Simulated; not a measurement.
# ZnCdSeS: short molecular dynamics

The task, for ZnCdSeS: run short molecular dynamics at set temperatures.

Computed with an electronic-structure code (DFT PBEsol, scalar-relativistic, plane waves, PAW, unless a step's input says otherwise).

## Step 1: Starting point

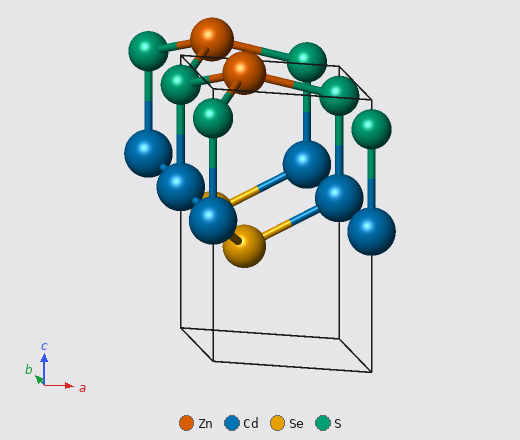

Start, viewed slightly off an axis; zinc orange, cadmium blue, selenium amber, sulfur teal. 1×2×1 cells are drawn. Atoms on the faces are drawn again on the opposite ones.

Coordinates:

```cif
data_structure
_symmetry_space_group_name_H-M 'P 1'
_symmetry_Int_Tables_number 1
_cell_length_a 4.1075
_cell_length_b 4.1075
_cell_length_c 6.8276
_cell_angle_alpha 90.000
_cell_angle_beta 90.000
_cell_angle_gamma 120.000
_cell_volume 99.76
loop_
_atom_site_label
_atom_site_type_symbol
_atom_site_fract_x
_atom_site_fract_y
_atom_site_fract_z
_atom_site_occupancy
Zn1 Zn 0.33333 0.66667 0.98950 1
Cd1 Cd 0.00000 0.00000 0.51697 1
Se1 Se 0.33333 0.66667 0.35357 1
S1 S 0.00000 0.00000 0.89196 1
```

Source of the structure: the Materials Project (structure only).

## Step 2: Quick check of gap, pressure and forces

Input file input.yaml:

```yaml
crystal:
  lattice:
    - [4.1075228786, 0.0, 0.0]
    - [-2.0537614393, 3.5572191595, 0.0]
    - [0.0, 0.0, 6.827649]
  atoms:
    - { symbol: Zn, position: [0.33333333, 0.66666667, 0.989503] }
    - { symbol: Cd, position: [0.0, 0.0, 0.51697] }
    - { symbol: Se, position: [0.33333333, 0.66666667, 0.353565] }
    - { symbol: S, position: [0.0, 0.0, 0.891962] }
basis:
  ecutwfc: 420
kpoints:
  mp_grid: { grid: [6, 6, 4] }
hamiltonian:
  xc: pbesol
scf:
  occupations: { method: gaussian, width: 0.1 }
output:
  forces: true
  stress: true
  eigenvalues: true
```

Run with:

```console
$ dft run input.yaml --threads 4 --pin off --max-ram 5120MiB --backend cpu --events-out ev --progress --plain --runs-dir out
```

The log of the run, cut to the lines that bear on the results:

```text
[...]
SCF converged after 8 iterations
Free energy (F): -17776.454269 eV
[...]
E sigma→0 (E₀):  -17776.454266 eV
Entropy (-TS):   -0.000004 eV (-0.001 meV/atom)
Fermi energy:    6.673071 eV
[...]
--- Forces (eV/Å), atoms counted from 1 ---
  atom   1  Zn     0.00000000     0.00000000     0.06240775
  atom   2  Cd     0.00000000    -0.00000000    -0.04741423
  atom   3  Se     0.00000000     0.00000000     0.03909979
  atom   4  S      0.00000000    -0.00000000    -0.05405929
[...]
--- Stress (GPa, compression-positive) ---
       -3.315503       0.000000      -0.000000
        0.000000      -3.315503       0.000000
       -0.000000       0.000000      -3.396779
  P = ⅓ Tr σ = -3.3426 GPa (-33.426 kbar)
--- Band table (eV; the first three rows and the last of 24) ---
[...]
```

It took 1.1 s on 4 threads of an x86-64 CPU, shared host; peak memory 0.49 GiB.

The cell is taken as given, not relaxed at this level.

## Step 3: The perfect supercell on the trajectory's mesh

Input file input.yaml:

```yaml
crystal:
  lattice:
    - [-2.0537614393, 3.5572191595, -6.827649]
    - [-2.0537614393, 3.5572191595, 6.827649]
    - [8.2150457572, 0.0, 0.0]
  atoms:
    - { symbol: Zn, position: [0.8385818333, 0.8280848333, 0.1666666667] }
    - { symbol: Zn, position: [0.3385818333, 0.3280848333, 0.1666666667] }
    - { symbol: Zn, position: [0.8385818333, 0.8280848333, 0.6666666667] }
    - { symbol: Zn, position: [0.3385818333, 0.3280848333, 0.6666666667] }
    - { symbol: Cd, position: [0.241515, 0.758485, 0.5] }
    - { symbol: Cd, position: [0.741515, 0.258485, 0.5] }
    - { symbol: Cd, position: [0.241515, 0.758485, 0.0] }
    - { symbol: Cd, position: [0.741515, 0.258485, 0.0] }
    - { symbol: Se, position: [0.1565508333, 0.5101158333, 0.1666666667] }
    - { symbol: Se, position: [0.6565508333, 0.0101158333, 0.1666666667] }
    - { symbol: Se, position: [0.1565508333, 0.5101158333, 0.6666666667] }
    - { symbol: Se, position: [0.6565508333, 0.0101158333, 0.6666666667] }
    - { symbol: S, position: [0.054019, 0.945981, 0.5] }
    - { symbol: S, position: [0.554019, 0.445981, 0.5] }
    - { symbol: S, position: [0.054019, 0.945981, 0.0] }
    - { symbol: S, position: [0.554019, 0.445981, 0.0] }
  symmetry: { detect: false }
basis:
  ecutwfc: 420
kpoints:
  mp_grid: { grid: [2, 2, 2], shift: [0.5, 0.5, 0.5] }
hamiltonian:
  xc: pbesol
scf:
  occupations: { method: gaussian, width: 0.1 }
output:
  forces: true
  stress: true
  eigenvalues: true
```

Run with:

```console
$ dft run input.yaml --threads 4 --pin off --max-ram 5120MiB --backend cpu --events-out ev --progress --plain --runs-dir out
```

The log of the run, cut to the lines that bear on the results:

```text
Warning: RAYON_NUM_THREADS=4 ignored (pool sized by the plan → 4); use --threads N
[...]
Pseudopotentials: kind: paw
Pseudopotential: Zn, paw, valence charge 12, recommended cutoff 420 eV (normal), Zn.paw
Pseudopotential: Cd, paw, valence charge 20, recommended cutoff 420 eV (normal), Cd.paw
Pseudopotential: Se, paw, valence charge 16, recommended cutoff 420 eV (normal), Se.paw
Pseudopotential: S, paw, valence charge 6, recommended cutoff 420 eV (normal), S.paw
Functional definition: PBEsol
[...]
Crystal: 16 atoms, lattice volume = 399.045 Å³
Basis set: ecut = 420 eV, 7817 PW (Γ), exchange–correlation on 108×108×120 points (8 copies of the dense FFT grid, shifted against one another)
Bands: 130, of which v1, the nominal top of the filled ones, is band 108 counted from 1 (107 counted from 0)
Symmetry: 1 space group operations
k-points: 4 of 8 (time reversal used)
[...]
SCF iter   9: F=-71105.924978 eV  HF=-71105.924978 eV  |F-HF|=5.34e-8  |Δ(HF+E_count)|=   5.69e-7  Δρ=2.88e-6  dr2=3.87e-8  ethr=4.63e-11  ⟨swp⟩=8.8  Hψ=2058  notcnv=0
[...]
SCF converged after 9 iterations
Free energy (F): -71105.924978 eV
[...]
E sigma→0 (E₀):  -71105.924978 eV
Fermi energy:    7.258249 eV
[...]
--- Forces (eV/Å), atoms counted from 1 ---
  atom   1  Zn     0.00805132     0.00464855     0.05656068
  atom   2  Zn     0.00805162     0.00464847     0.05656098
  atom   3  Zn     0.00805152     0.00464839     0.05656112
  atom   4  Zn     0.00805123     0.00464851     0.05656078
  atom   5  Cd    -0.01062944    -0.00613637    -0.05231171
  atom   6  Cd    -0.01062856    -0.00613692    -0.05231164
  atom   7  Cd    -0.01062848    -0.00613688    -0.05231157
  atom   8  Cd    -0.01062937    -0.00613641    -0.05231166
[...]
--- Stress (GPa, compression-positive) ---
       -3.539960      -0.206333      -0.005400
       -0.206333      -3.301708      -0.003118
       -0.005400      -0.003118      -3.373087
  P = ⅓ Tr σ = -3.4049 GPa (-34.049 kbar)
--- Band table (eV) ---
[...]
```

Wall time 3.2 s (4 threads of an x86-64 CPU, shared host); peak memory 1.3 GiB.

## Step 4: A trajectory at 200 K

38 steps of 1.5 fs with no thermostat (constant energy), velocities drawn for 200 K, at 1.00 times the reference volume.

Changes to input.yaml since step 3:

```diff
@@ -22,3 +22,2 @@
     - { symbol: S, position: [0.554019, 0.445981, 0.0] }
-  symmetry: { detect: false }
 basis:
@@ -30,3 +29,5 @@
 scf:
-  occupations: { method: gaussian, width: 0.1 }
+  occupations: { method: fermi_dirac, width: 0.02 }
+  lower_state_search: "off"
+  convergence: { dr2_threshold: 1.0e-07 }
 output:
@@ -34,2 +35,8 @@
   stress: true
-  eigenvalues: true
+md:
+  timestep: 1.5
+  n_steps: 38
+  ensemble: nve
+  temperature: 200.0
+  initial_velocities: maxwell_boltzmann
+  seed: 45493
```

Run with:

```console
$ dft run input.yaml --threads 4 --pin off --max-ram 5120MiB --backend cpu --events-out ev --progress --plain --runs-dir out
```

The log of the run, cut to the lines that bear on the results:

```text
Warning: md: disabling space-group detection — thermal motion breaks the input geometry's symmetry, so no spatial operation reduces the k-mesh or symmetrises the density; time reversal is kept, so that k and −k are solved as one point where they differ and the mesh holds both, and exact [...]
Warning: output.stress: scf.convergence.dr2_threshold = 1e-7 eV (the SCF's general default) is looser than the 1.6e-9 eV advised for a printed stress (1e-10 eV for each atom of the cell: 16). What an SCF threshold leaves in a stress goes as its square root, and in the free energy as the [...]
Warning: RAYON_NUM_THREADS=4 ignored (pool sized by the plan → 4); use --threads N
[...]
[... 6 set-up lines as earlier in the session ...]
[...]
Crystal: 16 atoms, lattice volume = 399.045 Å³
Basis set: ecut = 420 eV, 7817 PW (Γ), exchange–correlation on 108×108×120 points (8 copies of the dense FFT grid, shifted against one another)
Bands: 130, of which v1, the nominal top of the filled ones, is band 108 counted from 1 (107 counted from 0)
[... 1 set-up line as earlier in the session ...]
k-points: 4 of 8 (time reversal used)
[...]
SCF iter   1: F=—  HF=-71105.958452 eV  |F-HF|=—  |Δ(HF+E_count)|=         —  Δρ=4.78e-3  dr2=1.22e-1  ethr=1.77e-3  ⟨swp⟩=6.0  Hψ=1852  notcnv=0  defer=5
[...]
md step     0: t =     0.00 fs  T =   200.0 K  F+E_penalty+E_count = -71105.92497767 eV  E_kin = 0.387780 eV  conserved = -71105.53719768 eV  P_inst = -3.2942 GPa  (9 SCF iters)
[...]
md step     1: t =     1.50 fs  T =   199.4 K  F+E_penalty+E_count = -71105.92374980 eV  E_kin = 0.386553 eV  conserved = -71105.53719691 eV  P_inst = -3.2995 GPa  (6 SCF iters)
[...]
SCF iter   1: F=—  HF=-71105.920840 eV  |F-HF|=—  |Δ(HF+E_count)|=         —  Δρ=3.91e-4  dr2=4.24e-4  ethr=4.77e-7  ⟨swp⟩=2.2  Hψ=2091  notcnv=0
```

## Step 5: The output, continued: dynamics (nve) at 200 K, volume x 1.0

Output, continued, cut to the lines that bear on the results:

```text
[...]
SCF iter   2: F=—  HF=-71105.920730 eV  |F-HF|=—  |Δ(HF+E_count)|=   1.11e-4  Δρ=1.82e-4  dr2=8.53e-5  ethr=1.96e-7  ⟨swp⟩=2.0  Hψ=776  notcnv=0
[...]
md step     2: t =     3.00 fs  T =   197.9 K  F+E_penalty+E_count = -71105.92083331 eV  E_kin = 0.383639 eV  conserved = -71105.53719434 eV  P_inst = -3.3034 GPa  (6 SCF iters)
[...]
md step    11: t =    16.50 fs  T =   151.1 K  F+E_penalty+E_count = -71105.83001773 eV  E_kin = 0.292896 eV  conserved = -71105.53712170 eV  P_inst = -3.2786 GPa  (3 SCF iters)
[...]
md step    20: t =    30.00 fs  T =    84.7 K  F+E_penalty+E_count = -71105.70124164 eV  E_kin = 0.164221 eV  conserved = -71105.53702015 eV  P_inst = -3.2099 GPa  (6 SCF iters)
[...]
md step    29: t =    43.50 fs  T =    58.0 K  F+E_penalty+E_count = -71105.64953692 eV  E_kin = 0.112515 eV  conserved = -71105.53702231 eV  P_inst = -3.1910 GPa  (2 SCF iters)
[...]
Free energy (F): -71105.677335 eV
[...]
E sigma→0 (E₀):  -71105.677335 eV
Fermi energy:    7.295326 eV
[...]
--- Forces (eV/Å), atoms counted from 1 ---
  atom   1  Zn     0.15398012     0.12083508    -0.37022888
  atom   2  Zn     0.20259569     0.29694589    -0.17368893
  atom   3  Zn    -0.22661090    -0.26854710     0.23234788
  atom   4  Zn     0.06763207    -0.18811186     0.22233852
  atom   5  Cd     0.13420465     0.13538044    -0.12231318
  atom   6  Cd     0.61200445    -0.03453433    -0.50272646
  atom   7  Cd    -0.38626784    -0.14162498    -0.32523211
  atom   8  Cd    -0.19276958    -0.65632822     0.12365069
[...]
--- Stress (GPa, compression-positive) ---
       -4.042842      -0.157803       0.075982
       -0.157803      -2.946712      -0.194210
        0.075982      -0.194210      -2.808922
  P = ⅓ Tr σ = -3.2662 GPa (-32.662 kbar)
--- MD trajectory: 38 steps, t = 0.0 → 57.0 fs ---
  final state: T = 72.3 K   F+E_penalty+E_count = -71105.67733535 eV   E_kin = 0.140251 eV
  conserved energy: peak-to-peak 1.918e-4 eV (1.199e-5 eV/atom) over 57.0 fs
```

Run time: 64 s. Hardware: 4 threads of an x86-64 CPU, shared host; peak memory 1.4 GiB.

## Step 6: Along the run

One row in 2; energies are changes from the first frame, and the pressure holds the kinetic part:

| time (fs) | T (K) | potential (meV/atom) | conserved (meV/atom) | pressure (GPa) |
| --- | --- | --- | --- | --- |
| 0.0 | 200 | 0.0 | 0.00 | -3.3 |
| 3.0 | 198 | 0.3 | 0.00 | -3.3 |
| 6.0 | 192 | 0.9 | 0.00 | -3.3 |
| 9.0 | 184 | 2.0 | 0.00 | -3.3 |
| 12.0 | 172 | 3.4 | 0.00 | -3.3 |
| 15.0 | 158 | 5.0 | 0.00 | -3.3 |
| 18.0 | 143 | 6.9 | 0.01 | -3.3 |
| 21.0 | 128 | 8.8 | 0.01 | -3.3 |
| 24.0 | 112 | 10.7 | 0.01 | -3.2 |
| 27.0 | 98 | 12.4 | 0.01 | -3.2 |
| 30.0 | 85 | 14.0 | 0.01 | -3.2 |
| 33.0 | 74 | 15.3 | 0.01 | -3.2 |
| 36.0 | 66 | 16.2 | 0.01 | -3.2 |
| 39.0 | 61 | 16.9 | 0.01 | -3.2 |
| 42.0 | 58 | 17.2 | 0.01 | -3.2 |
| 45.0 | 58 | 17.2 | 0.01 | -3.2 |
| 48.0 | 60 | 17.0 | 0.01 | -3.2 |
| 51.0 | 63 | 16.6 | 0.01 | -3.2 |
| 54.0 | 68 | 16.1 | 0.01 | -3.2 |
| 57.0 | 72 | 15.5 | 0.01 | -3.2 |

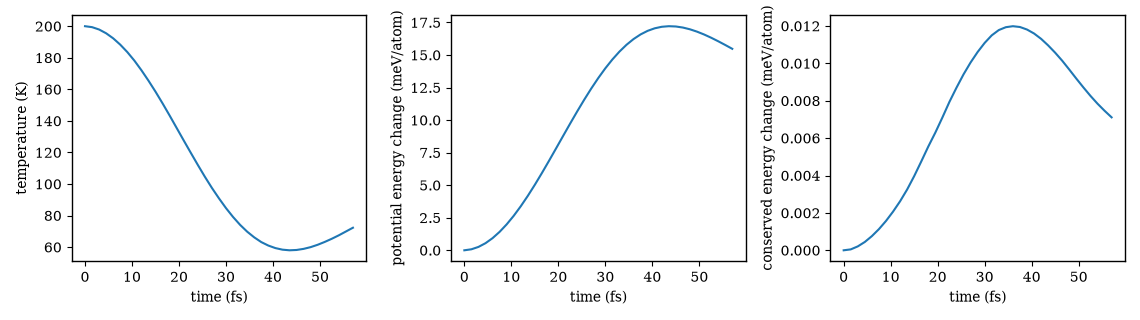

Traces against time.

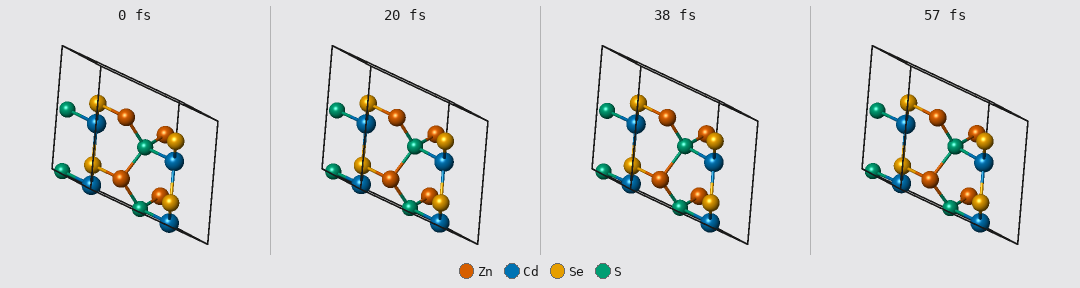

Four frames. Bonds are those of the first frame, kept until they stretch by 40 %. Each atom of the cell is drawn once.

Positions and forces at chosen times:

```xyz
16
Lattice="-2.054 3.557 -6.828 -2.054 3.557 6.828 8.215 0.000 0.000" Properties=species:S:1:pos:R:3:forces:R:3 pbc="T T T" time_fs=37.5 T_K=63
Zn   -2.064    5.892   -0.011    0.102    0.142   -0.383
Zn   -0.041    2.321   -0.054    0.198    0.189   -0.112
Zn    2.077    6.019   -0.077   -0.173   -0.195    0.161
Zn    4.094    2.416   -0.134    0.158   -0.216    0.249
Cd    2.043    3.500    3.515    0.072    0.025   -0.104
Cd    1.958    3.593   -3.227    0.516   -0.005   -0.441
Cd   -1.982    3.573    3.575   -0.309   -0.121   -0.786
Cd   -2.037    3.603   -3.325   -0.110   -0.622    0.228
Se   -0.016    2.314    2.387    0.036    0.465    0.032
Se    0.019    2.353   -4.452   -0.151    0.045    0.579
Se    4.128    2.392    2.386    0.186   -0.147    0.161
Se    4.130    2.315   -4.411   -0.300    0.428    0.148
S     1.987    3.515    6.058    0.305    0.245    0.050
S     2.117    3.571   -0.715   -0.408    0.094   -0.071
S    -2.063    3.589    6.006    0.089   -0.112    0.752
S    -2.003    3.588   -0.696   -0.212   -0.214   -0.463
16
Lattice="-2.054 3.557 -6.828 -2.054 3.557 6.828 8.215 0.000 0.000" Properties=species:S:1:pos:R:3:forces:R:3 pbc="T T T" time_fs=57.0 T_K=72
Zn   -2.063    5.883   -0.005    0.154    0.121   -0.370
Zn   -0.048    2.308   -0.052    0.203    0.297   -0.174
Zn    2.077    6.053   -0.069   -0.227   -0.269    0.232
Zn    4.097    2.424   -0.148    0.068   -0.188    0.222
Cd    2.039    3.472    3.502    0.134    0.135   -0.122
Cd    1.930    3.612   -3.209    0.612   -0.035   -0.503
Cd   -1.958    3.576    3.567   -0.386   -0.142   -0.325
Cd   -2.033    3.603   -3.331   -0.193   -0.656    0.124
Se   -0.022    2.310    2.375    0.082    0.427    0.093
Se    0.020    2.345   -4.439   -0.131    0.084    0.453
Se    4.150    2.395    2.381    0.127   -0.135    0.140
Se    4.124    2.311   -4.400   -0.331    0.423    0.152
S     1.997    3.529    6.047    0.220    0.186    0.093
S     2.092    3.590   -0.715   -0.280    0.020    0.040
S    -2.054    3.590    6.069    0.129   -0.168    0.136
S    -2.006    3.573   -0.744   -0.180   -0.101   -0.191
```

Pair distribution functions g(r) over the second half, up to half the cell's height:

| r (Å) | S-Zn | Se-Zn | Cd-S | Cd-Se |
| --- | --- | --- | --- | --- |
| 2.25 | 0.0 | 0.0 | 0.0 | 0.0 |
| 2.35 | 5.0 | 3.6 | 0.0 | 0.0 |
| 2.45 | 21.8 | 5.0 | 3.3 | 0.0 |
| 2.55 | 12.2 | 4.6 | 6.6 | 3.0 |
| 2.65 | 0.0 | 0.0 | 2.4 | 28.3 |
| 2.75 | 0.0 | 0.0 | 0.0 | 1.4 |
| 2.85 | 0.0 | 0.0 | 0.0 | 1.1 |
| 2.95 | 0.0 | 0.0 | 0.0 | 0.0 |
| 3.05 | 0.0 | 0.0 | 0.0 | 0.0 |

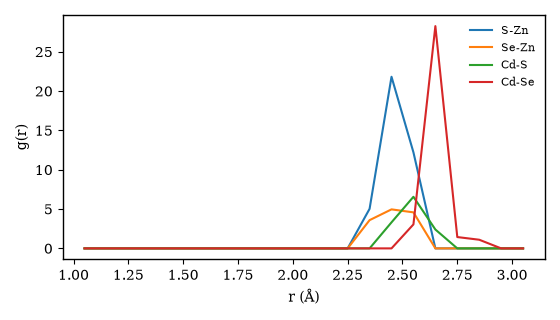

Pair distribution functions, second half of the run.

## Step 7: Summary of results

| quantity | value |
| --- | --- |
| mean temperature, second half (200 K run) | 67 K, spread 9 K |
| mean pressure, second half (200 K run) | -3.2 GPa |
| mean potential energy above the perfect cell (200 K run) | 16 meV/atom |
| mean square move, first to last frame (200 K run) | Cd 0.01, S 0.00, Se 0.00, Zn 0.01 Å² |
| largest change of the conserved energy (200 K run) | 0.01 meV/atom |

In words: Over the second half of the 200 K run the temperature averages 67 K, with a standard deviation of 9 K; without a thermostat part of the starting kinetic energy has gone into potential energy. The conserved energy moves by 0.01 meV/atom, 0.0 % of the kinetic energy at the starting temperature, which is small. Among the stored frames no atom gets farther than 0.2 Å from its first place (drift of the whole removed), against a shortest distance of 2.46 Å, so within this short run the atoms stay near their sites. A harmonic crystal at 67 K would hold 8 meV/atom of potential energy; the run holds 16. The trajectories are far too short for converged averages.
